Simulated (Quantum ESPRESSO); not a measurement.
# Ag (Im-3m) in Quantum ESPRESSO: equation of state

How stiff is Ag in PBE, and what volume does it want? The cell is scaled to several volumes.

All numbers are computed with Quantum ESPRESSO 7.5; they aren't measurements. Logs are shortened: lines on timing, memory, paths and dates and some standing lists are left out, and cuts for length are marked.

### Step 1. The structure

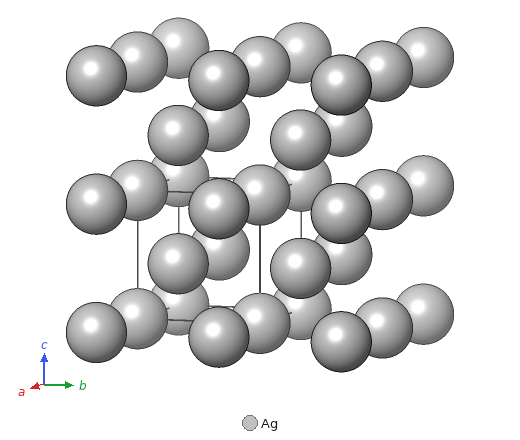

The structure, seen slightly off an axis (silver light grey).

This isn't the form of Ag at room conditions, which is fcc.

### Step 2. Single point, PBE, 17.06 Å³/atom

pw.in

```
&CONTROL
  calculation = 'scf'
  prefix = 'pwscf'
  outdir = './tmp'
  pseudo_dir = './pseudo'
  tprnfor = .true.
  tstress = .true.
  disk_io = 'nowf'
/
&SYSTEM
  ibrav = 0
  nat = 1
  ntyp = 1
  ecutwfc = 60
  nbnd = 16
  occupations = 'smearing'
  smearing = 'fd'
  degauss = 0.00367493
/
&ELECTRONS
  conv_thr = 2d-10
  electron_maxstep = 120
  mixing_beta = 0.5
/
ATOMIC_SPECIES
Ag   107.8682 Ag_ONCV_PBE-1.0.oncvpsp.upf
CELL_PARAMETERS angstrom
  -1.6218556592    1.6218556592    1.6218556592
   1.6218556592   -1.6218556592    1.6218556592
   1.6218556592    1.6218556592   -1.6218556592
ATOMIC_POSITIONS crystal
Ag     0.0000000000    0.0000000000    0.0000000000
K_POINTS automatic
11 11 11 0 0 0
```

Potentials or basis: SSSP 1.3 efficiency PBE.

The run is started by

```
$ OMP_NUM_THREADS=1 pw.x -in pw.in > pw.out
```

pw.out:

```text
This program is part of the open-source Quantum ESPRESSO suite
     for quantum simulation of materials; please cite
[... 9 lines left out ...]
     --------------------
     sticks:   dense  smooth     PW     G-vecs:    dense   smooth      PW
     Sum         507     507    165                 7155     7155    1289

     Using Slab Decomposition

     bravais-lattice index     =            0
     lattice parameter (alat)  =       5.3085  a.u.
     unit-cell volume          =     115.1578 (a.u.)^3
     number of atoms/cell      =            1
     number of atomic types    =            1
     number of electrons       =        19.00
     number of Kohn-Sham states=           16
     kinetic-energy cutoff     =      60.0000  Ry
     charge density cutoff     =     240.0000  Ry
     scf convergence threshold =      2.0E-10
     mixing beta               =       0.5000
     number of iterations used =            8  plain     mixing
     Exchange-correlation= PBE
                           (   1   4   3   4   0   0   0)

     celldm(1)=   5.308498  celldm(2)=   0.000000  celldm(3)=   0.000000
     celldm(4)=   0.000000  celldm(5)=   0.000000  celldm(6)=   0.000000

     crystal axes: (cart. coord. in units of alat)
               a(1) = (  -0.577350   0.577350   0.577350 )
               a(2) = (   0.577350  -0.577350   0.577350 )
               a(3) = (   0.577350   0.577350  -0.577350 )

     reciprocal axes: (cart. coord. in units 2 pi/alat)
               b(1) = ( -0.000000  0.866025  0.866025 )
               b(2) = (  0.866025 -0.000000  0.866025 )
               b(3) = (  0.866025  0.866025  0.000000 )

     PseudoPot. # 1 for Ag read from file:
     Ag_ONCV_PBE-1.0.oncvpsp.upf
     Pseudo is Norm-conserving, Zval = 19.0
     Generated using ONCVPSP code by D. R. Hamann
     Using radial grid of 1398 points,  6 beta functions with:
                l(1) =   0
                l(2) =   0
                l(3) =   1
                l(4) =   1
                l(5) =   2
                l(6) =   2

     atomic species   valence    mass     pseudopotential
     Ag               19.00   107.86820     Ag( 1.00)

     48 Sym. Ops., with inversion, found

   Cartesian axes

     site n.     atom                  positions (alat units)
         1        Ag     tau(   1) = (   0.0000000   0.0000000   0.0000000  )

     number of k points=    56  Fermi-Dirac smearing, width (Ry)=  0.0037
                       cart. coord. in units 2pi/alat
        k(    1) = (   0.0000000   0.0000000   0.0000000), wk =   0.0015026
        k(    2) = (   0.0787296   0.0787296   0.0000000), wk =   0.0180316
        k(    3) = (   0.1574592   0.1574592   0.0000000), wk =   0.0180316
        k(    4) = (   0.2361887   0.2361887   0.0000000), wk =   0.0180316
        k(    5) = (   0.3149183   0.3149183   0.0000000), wk =   0.0180316
        k(    6) = (   0.3936479   0.3936479   0.0000000), wk =   0.0180316
[... 48 lines left out ...]
        k(   55) = (  -0.7872958  -0.0787296  -0.0787296), wk =   0.0120210
        k(   56) = (  -0.0000000  -0.0000000   0.7872958), wk =   0.0090158

     Dense  grid:     7155 G-vectors     FFT dimensions: (  27,  27,  27)

     Initial potential from superposition of free atoms

     starting charge      18.9997, renormalised to      19.0000
     Starting wfcs are   10 randomized atomic wfcs +    6 random wfcs

     Self-consistent Calculation

     iteration #  1     ecut=    60.00 Ry     beta= 0.50
     Davidson diagonalization with overlap
     ethr =  1.00E-02,  avg # of iterations =  4.2

     Threshold (ethr) on eigenvalues was too large:
     Diagonalizing with lowered threshold

     Davidson diagonalization with overlap
     ethr =  1.26E-04,  avg # of iterations =  2.0

     total energy              =    -287.32108386 Ry
     estimated scf accuracy    <       0.02380267 Ry

     iteration #  2     ecut=    60.00 Ry     beta= 0.50
     Davidson diagonalization with overlap
     ethr =  1.25E-04,  avg # of iterations =  2.1

     total energy              =    -287.32648875 Ry
     estimated scf accuracy    <       0.00160247 Ry

     iteration #  3     ecut=    60.00 Ry     beta= 0.50
     Davidson diagonalization with overlap
     ethr =  8.43E-06,  avg # of iterations =  2.2

     total energy              =    -287.32665516 Ry
     estimated scf accuracy    <       0.00017164 Ry

     iteration #  4     ecut=    60.00 Ry     beta= 0.50
     Davidson diagonalization with overlap
     ethr =  9.03E-07,  avg # of iterations =  2.0

     total energy              =    -287.32668570 Ry
     estimated scf accuracy    <       0.00000545 Ry

     iteration #  5     ecut=    60.00 Ry     beta= 0.50
     Davidson diagonalization with overlap
     ethr =  2.87E-08,  avg # of iterations =  1.2
[... 8 lines left out ...]
     total energy              =    -287.32668608 Ry
     estimated scf accuracy    <       0.00000007 Ry

     iteration #  7     ecut=    60.00 Ry     beta= 0.50
     Davidson diagonalization with overlap
     ethr =  3.44E-10,  avg # of iterations =  2.0

     total energy              =    -287.32668608 Ry
     estimated scf accuracy    <          2.1E-09 Ry

     iteration #  8     ecut=    60.00 Ry     beta= 0.50
     Davidson diagonalization with overlap
     ethr =  1.12E-11,  avg # of iterations =  2.0

     total energy              =    -287.32668608 Ry
     estimated scf accuracy    <          1.7E-09 Ry

     iteration #  9     ecut=    60.00 Ry     beta= 0.50
     Davidson diagonalization with overlap
     ethr =  9.17E-12,  avg # of iterations =  2.0

     End of self-consistent calculation

          k = 0.0000 0.0000 0.0000 (   935 PWs)   bands (ev):

   -74.1115 -37.4730 -37.4730 -37.4730  10.2308  13.0492  13.0492  13.0492
    14.3825  14.3825  36.2313  36.2313  36.2313  42.2711  42.2711  42.2715

          k = 0.0787 0.0787 0.0000 (   929 PWs)   bands (ev):

   -74.1099 -37.4864 -37.4778 -37.4728  10.5009  12.9827  13.0605  13.2050
    14.3131  14.3876  35.4286  36.0807  36.3953  40.1216  40.1382  40.6861

          k = 0.1575 0.1575 0.0000 (   921 PWs)   bands (ev):

   -74.1059 -37.5222 -37.4909 -37.4724  11.2035  12.8085  13.1447  13.6430
    14.1986  14.4050  32.7403  35.0416  36.8082  38.1391  38.8991  39.8845

          k = 0.2362 0.2362 0.0000 (   905 PWs)   bands (ev):

   -74.1006 -37.5690 -37.5079 -37.4719  11.7506  12.5888  13.8104  14.1844
    14.2692  14.4365  29.1322  33.4848  35.7141  37.2874  38.7118  41.3269

          k = 0.3149 0.3149 0.0000 (   904 PWs)   bands (ev):

   -74.0957 -37.6117 -37.5235 -37.4715  11.7155  12.3945  14.2517  14.4744
    14.9119  15.5015  25.5715  32.2317  33.7972  37.6664  38.9040  43.6537

          k = 0.3936 0.3936 0.0000 (   890 PWs)   bands (ev):

   -74.0928 -37.6370 -37.5328 -37.4712  11.5881  12.2822  14.3168  14.5012
    15.3334  17.4720  22.7014  31.5591  32.7190  37.8652  39.1404  43.0245
[... 231 lines left out ...]
          k =-0.0000-0.0000 0.6298 (   896 PWs)   bands (ev):

   -74.0825 -37.5907 -37.5781 -37.5781  12.0595  12.1710  14.3862  14.3862
    14.7583  20.1688  27.1418  27.1418  31.0427  31.6814  37.5404  45.2328

          k =-0.0000-0.0787 0.7086 (   896 PWs)   bands (ev):

   -74.0801 -37.6052 -37.5881 -37.5791  11.8670  11.9484  14.4959  14.6586
    15.1208  22.3613  24.9408  26.1972  31.3010  32.4424  34.7852  45.0979

          k =-0.7873-0.0787-0.0787 (   889 PWs)   bands (ev):

   -74.0789 -37.6013 -37.6013 -37.5820  11.7945  11.7945  14.5818  15.0595
    15.0595  24.4820  24.4820  24.4851  32.3311  32.3311  32.5710  45.1975

          k =-0.0000-0.0000 0.7873 (   880 PWs)   bands (ev):

   -74.0778 -37.5999 -37.5982 -37.5982  11.6629  11.6837  15.0396  15.0396
    15.1011  24.0058  25.2112  25.2112  31.0658  31.4905  32.3419  45.5158

     the Fermi energy is    17.9755 ev

!    total energy              =    -287.32668608 Ry
     estimated scf accuracy    <          6.0E-12 Ry
     smearing contrib. (-TS)   =      -0.00028060 Ry
     internal energy E=F+TS    =    -287.32640549 Ry

     The total energy is F=E-TS. E is the sum of the following terms:
     one-electron contribution =    -110.72675552 Ry
     hartree contribution      =      64.84655260 Ry
     xc contribution           =     -27.11961252 Ry
     ewald contribution        =    -214.32659004 Ry

     convergence has been achieved in   9 iterations

     Forces acting on atoms (cartesian axes, Ry/au):

     atom    1 type  1   force =     0.00000000    0.00000000    0.00000000

     Total force =     0.000000     Total SCF correction =     0.000000

     Computing stress (Cartesian axis) and pressure

          total   stress  (Ry/bohr**3)                   (kbar)     P=       52.90
   0.00035958   0.00000000   0.00000000           52.90        0.00        0.00
   0.00000000   0.00035958   0.00000000            0.00       52.90        0.00
   0.00000000   0.00000000   0.00035958            0.00        0.00       52.90

=------------------------------------------------------------------------------=
   JOB DONE.
=------------------------------------------------------------------------------=
```

Wall time 13 s (1 thread of Arm Neoverse V1, shared host); peak memory 0.05 GiB.

What came out:

```yaml
Free_energy: -3909.2787 eV
Pressure: 5.3 GPa
Band_gap_on_the_k_mesh: none (metal or under the smearing width)
```

[end of part 1 of 2]
